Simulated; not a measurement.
A series of calculations on KNi2S2

### Relaxation

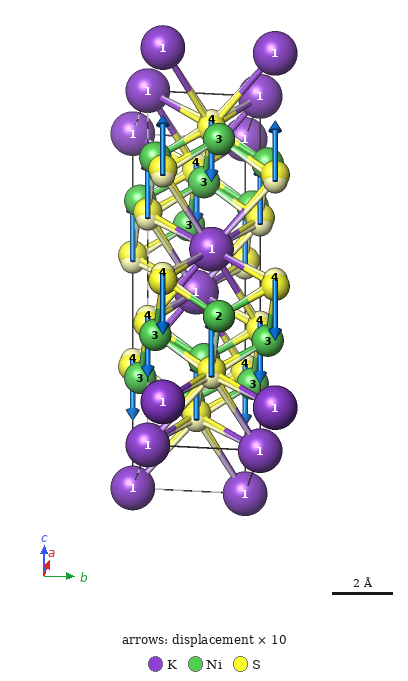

A relaxation of crystalline KNi₂S₂ (set up in I4/mmm). The starting structure is drawn faded, the final one solid; blue arrows show the displacements, magnified 10 times.

The picture is a ball-and-stick view of the conventional cell (2 times the calculation's cell), repeated 2 × 1 × 1 with one cell outlined, seen from a free direction. Lengths and directions refer to the drawn axes.

Case: the database's cell, atoms relaxed.

Level of theory: DFT PBEsol, scalar-relativistic, plane waves, PAW. (plane-wave cutoff 420 eV; k-point mesh 14 × 14 × 14; occupations gaussian; smearing width 0.1 eV; no spin polarisation; atoms relaxed in a fixed cell; force threshold 0.01 eV/Å; at most 40 steps)

> Which element moves most?

Sulfur: up to 0.22 Å, against 0.00 Å for nickel.

> Describe the change and its energy.

The energy falls by 93.8 meV per atom in 3 accepted moves (5 points after the start). Largest force component: 2.1 eV/Å at the start, 0.0018 eV/Å at the end. 2 steps only repeated the SCF at the same geometry. The largest moves, 0.22 Å, are those of S atoms. Ni and K stay in place. The lattice vectors keep their values. Some distances before and after: K–S 3.227 → 3.354 Å, Ni–S 2.363 → 2.239 Å. Among the angles between lasting bonds that change: S–Ni–S 106.7° → 115.7°, S–Ni–S 110.9° → 106.4°. The space group stays I4/mmm (No. 139). Cost: 120 s on 2 threads of AMD EPYC 7R43 64-Core Processor (Zen 3), with other jobs on the host, peak memory 0.85 GiB.

Limits of the set-up: an element that often carries a moment was run without spin polarisation.

### Relaxation

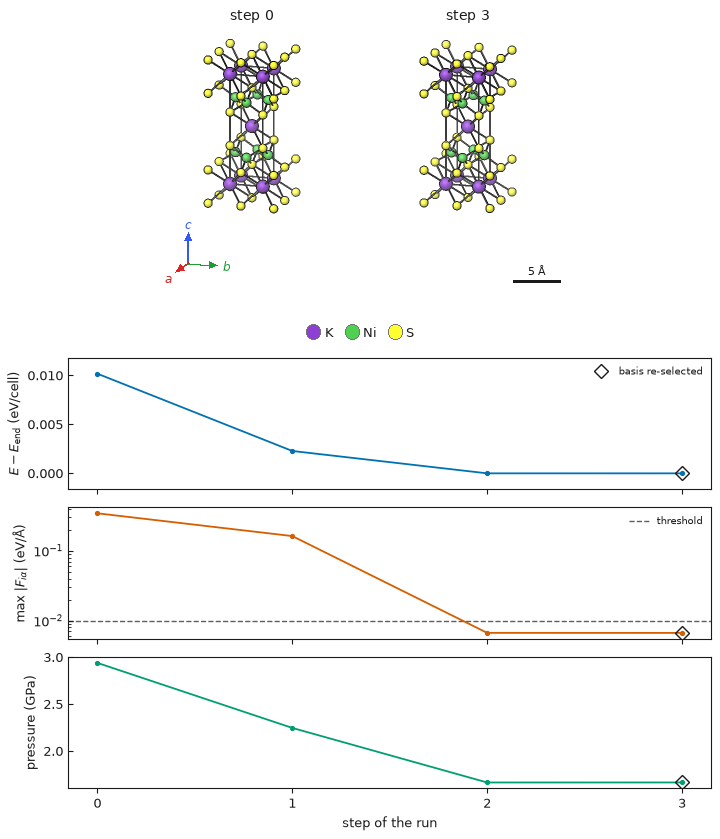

First and last geometry of a relaxation of solid KNi2S2 (set up in I4/mmm), with the history of the run. The picture is a ball-and-stick view of the conventional cell (2 times the calculation's cell), seen slightly off an axis. Lengths and directions refer to the drawn axes.

Case: volume × 0.97, shape and atoms relaxed.

The calculation used an electronic-structure code, DFT PBEsol, scalar-relativistic, plane waves, PAW.

The input:
```yaml
crystal:
  lattice:
    - [-1.850727836, 1.850727836, 6.0769910003]
    - [1.850727836, -1.850727836, 6.0769910003]
    - [1.850727836, 1.850727836, -6.0769910003]
  atoms:
    - { symbol: K, position: [0.0, 0.0, 0.0] }
    - { symbol: Ni, position: [0.75, 0.25, 0.5] }
    - { symbol: Ni, position: [0.25, 0.75, 0.5] }
    - { symbol: S, position: [0.3481623077, 0.3481623077, 0.0] }
    - { symbol: S, position: [0.6518376923, 0.6518376923, 0.0] }
basis:
  ecutwfc: 420
kpoints:
  mp_grid: { grid: [14, 14, 14] }
hamiltonian:
  xc: pbesol
scf:
  occupations: { method: gaussian, width: 0.1 }
output:
  forces: true
  stress: true
  eigenvalues: true
relax:
  adjacent_minimum: "off"
  f_tol: 0.01
  max_steps: 30
  cell: { stress_tol: 0.1, fix: [volume] }
```

Launched with:
```bash
dft run input.yaml --threads 2 --pin off --max-ram 5120MiB --backend cpu --events-out ev --progress --plain --runs-dir out
```

### Read the history and describe the run.

It converged. Over 2 accepted moves (3 points after the start) the energy falls by 10.2 meV per cell of the calculation. The largest force component goes from 0.34 to 0.0067 eV/Å. The pressure goes from 2.94 to 1.67 GPa. The SCF was repeated once at an unchanged geometry on a basis and grid sized afresh for the cell, which shifted the energy by less than 0.05 meV per cell of the calculation at most. The largest moves relative to the cell, 0.026 Å, are those of S4 and S5. S5 goes along −c. Ni and K stay in place. The drawn cell changes at constant volume: a = b 3.701 → 3.716 Å (+0.4 %), c 12.154 → 12.060 Å (−0.8 %). Near-neighbour distances that change, for instance: Ni2–S4 2.202 → 2.217 Å, K1–S4 3.203 → 3.188 Å. The space group stays I4/mmm (No. 139).

Limits of the set-up: an element that often carries a moment was run without spin polarisation.

### A change

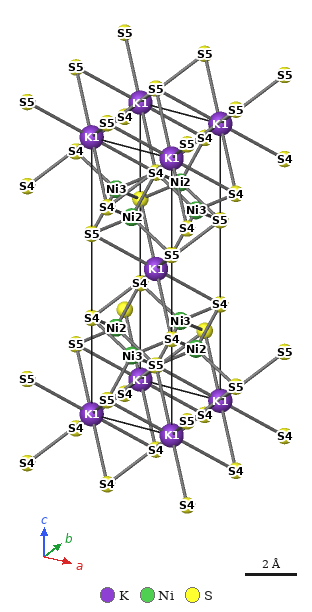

Reference structure: a crystal of KNi2S2 (set up in I4/mmm). Style: ball-and-stick. Shown: the conventional cell (2 times the calculation's cell), from a free direction. Lengths and directions refer to the drawn axes.

Level of theory: DFT PBEsol, scalar-relativistic, plane waves, PAW. (plane-wave cutoff 420 eV; k-point mesh 14 × 14 × 14; occupations gaussian; smearing width 0.1 eV; no spin polarisation)

Change: The volume is changed by −3.0 %. The cell's shape and the atoms are relaxed at that volume.

Q: What does the calculation give for the changed structure?

A: The drawn cell changes as follows: a = b 3.739 → 3.716 Å (−0.6 %), c 12.278 → 12.060 Å (−1.8 %); the volume changes by −3.0 %. The largest moves relative to the cell, 0.026 Å, are those of S4 and S5. S5 goes along −c. K and Ni stay in place. Near-neighbour distances before and after: K–S 3.235 → 3.188 Å, Ni–S 2.224 → 2.217 Å. The space group stays I4/mmm (No. 139). It costs 2.4 meV per atom. Pressure: 0.0 GPa before, 1.7 GPa after.

The changed structure in the same view:

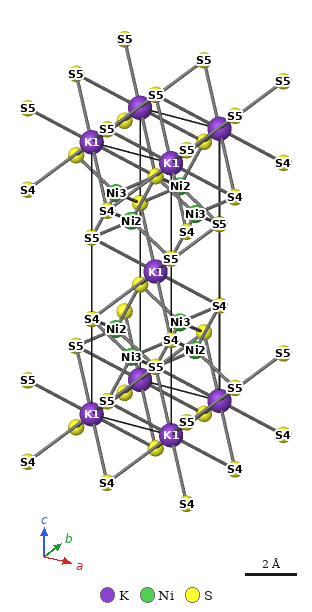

Limits of the set-up: an element that often carries a moment was run without spin polarisation.
